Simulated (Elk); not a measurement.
# Single-point calculation of NiSe

The run: single-point calculation of NiSe (P6₃/mmc, 4 atoms in the cell). Method and program: DFT, LDA (Perdew-Wang)+U, all-electron APW+lo, Dirac cores, scalar-relativistic bands (Elk 11.2.3 (patched build)).

The structure derives from an entry of the Crystallography Open Database. The run did not end well. It belongs to a series of runs on one base structure; here: U = 5.4, J = 0.9 eV on Ni d, Elk.

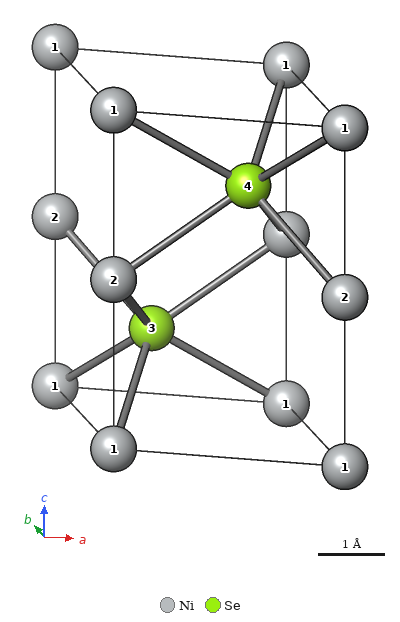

Figure 1. The input geometry (ball-and-stick view of the cell of the calculation, seen slightly off an axis; atoms are numbered from 1 in the order of the input). An atom can appear more than once, as a periodic image.

Outcome:

```json
{"quantity": "outcome", "value": "stopped at the time limit"}
{"quantity": "space group (tolerance 0.01 Å)", "value": "P6₃/mmc (194)"}
{"quantity": "hardware", "value": "2 threads of Arm Neoverse N1, 24 GiB of memory available, shared host"}
{"quantity": "wall time", "value": "13 min (CPU time 26 min)"}
{"quantity": "peak memory", "value": "0.18 GiB"}
```

Diagnosis:

The run was cut off by its time limit, so the output is incomplete.

Input (elk.in):
```
tasks
  0

xctype
  3

rgkmax
  7.5

gmaxvr
  14.0

lmaxapw
  9

lmaxo
  7

lmaxi
  2

nrmtscf
  1.5

nempty
  14

epspot
  1e-06

epsengy
  1e-05

maxscl
  160

lradstp
  4

swidth
  0.0018375

reducebf
  0.5

spinpol
  .true.

sppath
  './'

avec
  6.91885426009 0.00000000000 0.00000000000
  -3.45942713005 5.99190355437 0.00000000000
  0.00000000000 0.00000000000 10.12175106872

atoms
  2
  'Ni.in'
  2
  0.000000000000 0.000000000000 0.000000000000   0.00000 0.00000 -0.50000
  0.000000000000 0.000000000000 0.500000000000   0.00000 0.00000 -0.50000
  'Se.in'
  2
  0.333333333300 0.666666666700 0.250000000000   0.00000 0.00000 0.00000
  0.666666666700 0.333333333300 0.750000000000   0.00000 0.00000 0.00000

ngridk
  9 9 6

dft+u
  1 1
  1 2 0.198446 0.033074
```

Command:
```bash
OMP_NUM_THREADS=2 elk
```

INFO.OUT (set-up, first and last loops):
```
┌─────────────────────────┐
│ Elk code version 11.2.3 │
└─────────────────────────┘

All units are atomic (Hartree, Bohr, etc.)

┌─────────────────────────────────────────────────┐
│ Ground-state run starting from atomic densities │
└─────────────────────────────────────────────────┘

Lattice vectors :
   6.918854260       0.000000000       0.000000000
  -3.459427130       5.991903554       0.000000000
   0.000000000       0.000000000       10.12175107

Reciprocal lattice vectors :
  0.9081251131      0.5243062785      -0.000000000
   0.000000000       1.048612557       0.000000000
   0.000000000      -0.000000000      0.6207607028

Unit cell volume      :    419.6185215
Brillouin zone volume :   0.5911326616

Muffin-tin inner radius fraction :   0.1000000000E-01

Nuclei treated as point charges

Species : 1 (Ni)
 parameters loaded from : Ni.in
 name : nickel
 nuclear charge    :   -28.00000000
 electronic charge :    28.00000000
 atomic mass :    106991.5231
 muffin-tin radius :    2.170000000
 number of radial points in muffin-tin :    749
 inner part over the whole radius :   0.9939181960E-02
 number on inner part of muffin-tin    :    533
 approximate nuclear radius :   0.7325707712E-04
 number of mesh points to nuclear radius :    267
 atomic positions (lattice), magnetic fields (Cartesian) :
  1 :   0.00000000  0.00000000  0.00000000    0.00000000  0.00000000 -0.50000000
  2 :   0.00000000  0.00000000  0.50000000    0.00000000  0.00000000 -0.50000000

Species : 2 (Se)
 parameters loaded from : Se.in
 name : selenium
 nuclear charge    :   -34.00000000
 electronic charge :    34.00000000
 atomic mass :    143935.2749
 muffin-tin radius :    2.170000000
 number of radial points in muffin-tin :    749
 inner part over the whole radius :   0.9664425950E-02
 number on inner part of muffin-tin    :    533
 approximate nuclear radius :   0.7785908700E-04
 number of mesh points to nuclear radius :    272
 atomic positions (lattice), magnetic fields (Cartesian) :
  1 :   0.33333333 -0.33333333  0.25000000    0.00000000  0.00000000  0.00000000
  2 :  -0.33333333  0.33333333 -0.25000000    0.00000000  0.00000000  0.00000000

Total number of atoms per unit cell :    4
Total muffin-tin volume :    171.2094776
 ratio of muffin-tin to unit cell volume :   0.4080122036

Spin treatment :
 spin-polarised
 global magnetic field (Cartesian) :    0.000000000       0.000000000       0.000000000
 collinear magnetisation in z-direction

Number of Bravais lattice symmetries :   24
Number of crystal symmetries         :   24
Crystal has inversion symmetry
Real symmetric eigensolver will be used

k-point grid :      9     9     6
k-point offset :    0.000000000       0.000000000       0.000000000
k-point set is reduced with full crystal symmetry group
Total number of k-points :       48

Muffin-tin radius times maximum |G+k| :    7.500000000
 using average radius
Maximum |G+k| for APW functions       :    3.456221198
Maximum (1/2)|G+k|²                   :    5.972732485
Maximum |G| for potential and density :    14.00000000
Constant for pseudocharge density :    8
 order of it for each species :   15  15
 order of it for pair densities of each species (exact exchange by exxq0 0: 16) :   11  11
Radial integration step length :    4

G-vector grid sizes :     32    32    48
Number of G-vectors :    19497

Maximum angular momentum used for
 APW functions            :    9
 outer part of muffin-tin :    7
 inner part of muffin-tin :    2

Total nuclear charge    :   -124.0000000
Total core charge       :    60.00000000
Total valence charge    :    64.00000000
Total excess charge     :    0.000000000
Total electronic charge :    124.0000000

Effective Wigner radius, rₛ :   0.9313540017

Number of empty states         :     56
Total number of valence states :    178
Total number of core states    :     60

Third-order local-orbitals added for an l without core states : T
Total number of local-orbitals :     84

Exchange-correlation functional :      3     0     0
 Perdew-Wang/Ceperley-Alder, Phys. Rev. B 45, 13244 (1992)
 gradient requirement :    0
 local density approximation (LDA)

DFT+U calculation
 fully localised limit (FLL)
 see Phys. Rev. B 52, R5467 (1995)
 species : 1 (Ni), l = 2, U =   0.19844600, J =   0.03307400

Smearing type :    3
 Fermi-Dirac
Smearing width :   0.1837500000E-02
Effective electronic temperature (K) :    580.2366081

Mixing type :    3
 Broyden mixing, J. Phys. A: Math. Gen. 17, L317 (1984)

Kohn-Sham potential initialised from atomic data

┌──────────────────────────────┐
│ Self-consistent loop started │
└──────────────────────────────┘

┌─────────────────┐
│ Loop number : 1 │
└─────────────────┘

Energies :
 Fermi                       :     0.14840290165505
 sum of occupied eigenvalues :     -4563.6007253581
 electron kinetic            :      8059.5489726180
 core electron kinetic       :      7315.4182272242
 Coulomb                     :     -15658.136515510
 Coulomb potential           :     -12204.257455462
 nuclear-nuclear             :     -1155.4446781000
 electron-nuclear            :     -16830.344532210
 Hartree                     :      2327.6526948001
 Madelung                    :     -9556.0077877790
 xc potential                :     -418.80263806617
 xc effective B-field        :    -0.22503180002848E-01
 external B-field            :      0.0000000000000
 exchange                    :     -281.88779085880
 correlation                 :     -11.097149116930
 DFT+U                       :      1.2528285898095
 electron entropic           :    -0.79738210608141E-03
 total energy                :     -7890.3204516600
 (external B-field energy excluded from total)

Density of states at Fermi energy :    73.35339970
 (states/Hartree/unit cell)

Estimated indirect band gap :   0.6490204614E-03
 from k-point 11 to k-point 18
Estimated direct band gap   :   0.2003669708E-02
 at k-point 18

Charges :
 core                        :    60.00000000
 valence                     :    64.00000000
 interstitial                :    6.537079025
 muffin-tins (core leakage)
  species : 1 (Ni)
   atom 1                    :    27.27523630     (  0.9615021284E-03)
   atom 2                    :    27.27523630     (  0.9615021284E-03)
  species : 2 (Se)
   atom 1                    :    31.45622419     (  0.2764305694E-03)
   atom 2                    :    31.45622419     (  0.2764305694E-03)
 total in muffin-tins        :    117.4629210
 total calculated charge     :    123.9972932
 total charge                :    124.0000000
 error                       :   0.2706821207E-02

Moments :
 interstitial                :  -0.7610907449E-01
 muffin-tins
  species : 1 (Ni)
   atom 1                    :   0.6666825641
   atom 2                    :   0.6666825641
  species : 2 (Se)
   atom 1                    :   0.4182405068E-01
   atom 2                    :   0.4182405068E-01
 total in muffin-tins        :    1.417013230
 total moment                :    1.340904155

┌─────────────────┐
│ Loop number : 2 │
└─────────────────┘

Energies :
 Fermi                       :     0.13603457688499
 sum of occupied eigenvalues :     -4564.4087929360
 electron kinetic            :      8063.7528276450
 core electron kinetic       :      7315.5899434402
 Coulomb                     :     -15662.175678905
 Coulomb potential           :     -12199.207481892
 nuclear-nuclear             :     -1155.4446781000
 electron-nuclear            :     -16843.577922841
 Hartree                     :      2336.8469220361
 Madelung                    :     -9562.5719379591
 xc potential                :     -428.87904282063
 xc effective B-field        :    -0.16470349359154E-01
 external B-field            :      0.0000000000000
 exchange                    :     -282.41058119099
 correlation                 :     -11.113608277793
 DFT+U                       :      1.3257484332954
 electron entropic           :    -0.79623283900315E-03
 total energy                :     -7890.6220885283
 (external B-field energy excluded from total)

Density of states at Fermi energy :    75.19073695
 (states/Hartree/unit cell)

Estimated indirect band gap :   0.4518228098E-03
 from k-point 35 to k-point 14
Estimated direct band gap   :   0.4518646272E-02
 at k-point 1

Charges :
 core                        :    60.00000000
 valence                     :    64.00000000
 interstitial                :    6.275828513
 muffin-tins (core leakage)
  species : 1 (Ni)
   atom 1                    :    27.51462866     (  0.9649877166E-03)
   atom 2                    :    27.51462866     (  0.9649877166E-03)
  species : 2 (Se)
   atom 1                    :    31.34745709     (  0.2761603313E-03)
   atom 2                    :    31.34745709     (  0.2761603313E-03)
 total in muffin-tins        :    117.7241715
 total calculated charge     :    123.9973060
 total charge                :    124.0000000
 error                       :   0.2693972642E-02

Moments :
 interstitial                :  -0.6036843037E-01
 muffin-tins
  species : 1 (Ni)
   atom 1                    :   0.5430806268
   atom 2                    :   0.5430806268
  species : 2 (Se)
   atom 1                    :   0.3646539200E-01
   atom 2                    :   0.3646539200E-01
 total in muffin-tins        :    1.159092038
 total moment                :    1.098723607

RMS change in Kohn-Sham potential (target) :   0.4952510589     (  0.1000000000E-05)
Absolute change in total energy (target)   :   0.3016368683     (  0.1000000000E-04)

[... loops left out ...]

┌──────────────────┐
│ Loop number : 58 │
└──────────────────┘

Energies :
 Fermi                       :     0.30490285456807
 sum of occupied eigenvalues :     -4548.2015826462
 electron kinetic            :      8049.7658213694
 core electron kinetic       :      7316.1901889088
 Coulomb                     :     -15649.541686383
 Coulomb potential           :     -12215.141888559
 nuclear-nuclear             :     -1155.4446781000
 electron-nuclear            :     -16802.038097243
 Hartree                     :      2307.9410889605
 Madelung                    :     -9541.9707421031
 xc potential                :     -382.65871049750
 xc effective B-field        :    -0.14576810046394
 external B-field            :      0.0000000000000
 exchange                    :     -280.79857865258
 correlation                 :     -11.052756238808
 DFT+U                       :      1.1875712558554
 electron entropic           :    -0.18037266067923E-03
 total energy                :     -7890.4398090214
 (external B-field energy excluded from total)

Density of states at Fermi energy :    14.76560369
 (states/Hartree/unit cell)

Estimated indirect band gap :   0.5993257216E-03
 from k-point 1 to k-point 2
Estimated direct band gap   :   0.4741973675E-02
 at k-point 4

Charges :
 core                        :    60.00000000
 valence                     :    64.00000000
 interstitial                :    7.026370909
 muffin-tins (core leakage)
  species : 1 (Ni)
   atom 1                    :    26.46778685     (  0.9928805039E-03)
   atom 2                    :    26.46778685     (  0.9928805039E-03)
  species : 2 (Se)
   atom 1                    :    32.01902770     (  0.2695140105E-03)
   atom 2                    :    32.01902770     (  0.2695140105E-03)
 total in muffin-tins        :    116.9736291
 total calculated charge     :    123.9972920
 total charge                :    124.0000000
 error                       :   0.2708033203E-02

Moments :
 interstitial                :   0.2743071381
 muffin-tins
  species : 1 (Ni)
   atom 1                    :    1.618521238
   atom 2                    :    1.618521238
  species : 2 (Se)
   atom 1                    :   0.2233276268
   atom 2                    :   0.2233276268
 total in muffin-tins        :    3.683697729
 total moment                :    3.958004867

RMS change in Kohn-Sham potential (target) :   0.8337874467E-01 (  0.1000000000E-05)
Absolute change in total energy (target)   :   0.1055717053     (  0.1000000000E-04)

┌──────────────────┐
│ Loop number : 59 │
└──────────────────┘
```

File SYMCRYS.OUT:
```
(translation vectors and rotation matrices are in lattice coordinates)

  24 : nsymcrys

Crystal symmetry :    1
 spatial translation :
   0.000000000       0.000000000       0.000000000
 spatial rotation :
   1   0   0
   0   1   0
   0   0   1
 global spin rotation :
   1   0   0
   0   1   0
   0   0   1

Crystal symmetry :    2
 spatial translation :
   0.000000000       0.000000000       0.000000000
 spatial rotation :
  -1   0   0
   0  -1   0
   0   0  -1
 global spin rotation :
   1   0   0
   0   1   0
   0   0   1

Crystal symmetry :    3
 spatial translation :
   0.000000000       0.000000000       0.000000000
 spatial rotation :
  -1   1   0
  -1   0   0
   0   0   1
 global spin rotation :
   1   0   0
   0   1   0
   0   0   1

Crystal symmetry :    4
 spatial translation :
   0.000000000       0.000000000       0.000000000
 spatial rotation :
  -1   1   0
   0   1   0
   0   0   1
 global spin rotation :
   1   0   0
   0   1   0
   0   0   1

Crystal symmetry :    5
 spatial translation :
   0.000000000       0.000000000       0.000000000
 spatial rotation :
   0  -1   0
  -1   0   0
   0   0   1
 global spin rotation :
   1   0   0
   0   1   0
   0   0   1

Crystal symmetry :    6
 spatial translation :
   0.000000000       0.000000000       0.000000000
 spatial rotation :
   0  -1   0
   1  -1   0
   0   0   1
 global spin rotation :
   1   0   0
   0   1   0
   0   0   1

Crystal symmetry :    7
 spatial translation :
   0.000000000       0.000000000       0.000000000
 spatial rotation :
   0   1   0
  -1   1   0
   0   0  -1
 global spin rotation :
   1   0   0
   0   1   0
   0   0   1

Crystal symmetry :    8
 spatial translation :
   0.000000000       0.000000000       0.000000000
 spatial rotation :
   0   1   0
   1   0   0
   0   0  -1
 global spin rotation :
   1   0   0
   0   1   0
   0   0   1

Crystal symmetry :    9
 spatial translation :
   0.000000000       0.000000000       0.000000000
 spatial rotation :
   1  -1   0
   0  -1   0
   0   0  -1
 global spin rotation :
   1   0   0
   0   1   0
   0   0   1

Crystal symmetry :   10
 spatial translation :
   0.000000000       0.000000000       0.000000000
 spatial rotation :
   1  -1   0
   1   0   0
   0   0  -1
 global spin rotation :
   1   0   0
   0   1   0
   0   0   1

Crystal symmetry :   11
 spatial translation :
   0.000000000       0.000000000       0.000000000
 spatial rotation :
  -1   0   0
  -1   1   0
   0   0  -1
 global spin rotation :
   1   0   0
   0   1   0
   0   0   1

Crystal symmetry :   12
 spatial translation :
   0.000000000       0.000000000       0.000000000
 spatial rotation :
   1   0   0
   1  -1   0
   0   0   1
 global spin rotation :
   1   0   0
   0   1   0
   0   0   1

Crystal symmetry :   13
 spatial translation :
   0.000000000       0.000000000      0.5000000000
 spatial rotation :
  -1   0   0
  -1   1   0
   0   0   1
 global spin rotation :
   1   0   0
   0   1   0
   0   0   1

Crystal symmetry :   14
 spatial translation :
   0.000000000       0.000000000      0.5000000000
 spatial rotation :
  -1   0   0
   0  -1   0
   0   0   1
 global spin rotation :
   1   0   0
   0   1   0
   0   0   1

Crystal symmetry :   15
 spatial translation :
   0.000000000       0.000000000      0.5000000000
 spatial rotation :
  -1   1   0
  -1   0   0
   0   0  -1
 global spin rotation :
   1   0   0
   0   1   0
   0   0   1

Crystal symmetry :   16
 spatial translation :
   0.000000000       0.000000000      0.5000000000
 spatial rotation :
  -1   1   0
   0   1   0
   0   0  -1
 global spin rotation :
   1   0   0
   0   1   0
   0   0   1

Crystal symmetry :   17
 spatial translation :
   0.000000000       0.000000000      0.5000000000
 spatial rotation :
   0  -1   0
  -1   0   0
   0   0  -1
 global spin rotation :
   1   0   0
   0   1   0
   0   0   1

Crystal symmetry :   18
 spatial translation :
   0.000000000       0.000000000      0.5000000000
 spatial rotation :
   0  -1   0
   1  -1   0
   0   0  -1
 global spin rotation :
   1   0   0
   0   1   0
   0   0   1

Crystal symmetry :   19
 spatial translation :
   0.000000000       0.000000000      0.5000000000
 spatial rotation :
   0   1   0
  -1   1   0
   0   0   1
 global spin rotation :
   1   0   0
   0   1   0
   0   0   1

Crystal symmetry :   20
 spatial translation :
   0.000000000       0.000000000      0.5000000000
 spatial rotation :
   0   1   0
   1   0   0
   0   0   1
 global spin rotation :
   1   0   0
   0   1   0
   0   0   1

Crystal symmetry :   21
 spatial translation :
   0.000000000       0.000000000      0.5000000000
 spatial rotation :
   1  -1   0
   0  -1   0
   0   0   1
 global spin rotation :
   1   0   0
   0   1   0
   0   0   1

Crystal symmetry :   22
 spatial translation :
   0.000000000       0.000000000      0.5000000000
 spatial rotation :
   1  -1   0
   1   0   0
   0   0   1
 global spin rotation :
   1   0   0
   0   1   0
   0   0   1

Crystal symmetry :   23
 spatial translation :
   0.000000000       0.000000000      0.5000000000
 spatial rotation :
   1   0   0
   0   1   0
   0   0  -1
 global spin rotation :
   1   0   0
   0   1   0
   0   0   1

Crystal symmetry :   24
 spatial translation :
   0.000000000       0.000000000      0.5000000000
 spatial rotation :
   1   0   0
   1  -1   0
   0   0  -1
 global spin rotation :
   1   0   0
   0   1   0
   0   0   1
```

File EVALCORE.OUT:
```
Species :    1 (Ni), atom :    1
 n =  1, l =  0, k =  1 :   -300.5261500
 n =  2, l =  0, k =  1 :   -35.41546325
 n =  2, l =  1, k =  1 :   -30.86140438
 n =  2, l =  1, k =  2 :   -30.22026462
 n =  3, l =  0, k =  1 :   -3.491035828

Species :    1 (Ni), atom :    2
 n =  1, l =  0, k =  1 :   -300.5261500
 n =  2, l =  0, k =  1 :   -35.41546325
 n =  2, l =  1, k =  1 :   -30.86140438
 n =  2, l =  1, k =  2 :   -30.22026462
 n =  3, l =  0, k =  1 :   -3.491035828

Species :    2 (Se), atom :    1
 n =  1, l =  0, k =  1 :   -458.1281366
 n =  2, l =  0, k =  1 :   -58.45822723
 n =  2, l =  1, k =  1 :   -52.44571981
 n =  2, l =  1, k =  2 :   -50.91410826
 n =  3, l =  0, k =  1 :   -7.324971408
 n =  3, l =  1, k =  1 :   -5.268564450
 n =  3, l =  1, k =  2 :   -5.052369897

Species :    2 (Se), atom :    2
 n =  1, l =  0, k =  1 :   -458.1281366
 n =  2, l =  0, k =  1 :   -58.45822723
 n =  2, l =  1, k =  1 :   -52.44571981
 n =  2, l =  1, k =  2 :   -50.91410826
 n =  3, l =  0, k =  1 :   -7.324971408
 n =  3, l =  1, k =  1 :   -5.268564450
 n =  3, l =  1, k =  2 :   -5.052369897
```

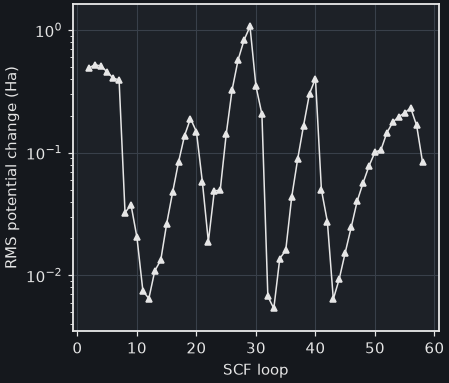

Figure 2. Convergence of the self-consistent field: RMS potential change against the SCF loop. The run ended after 58 loops.
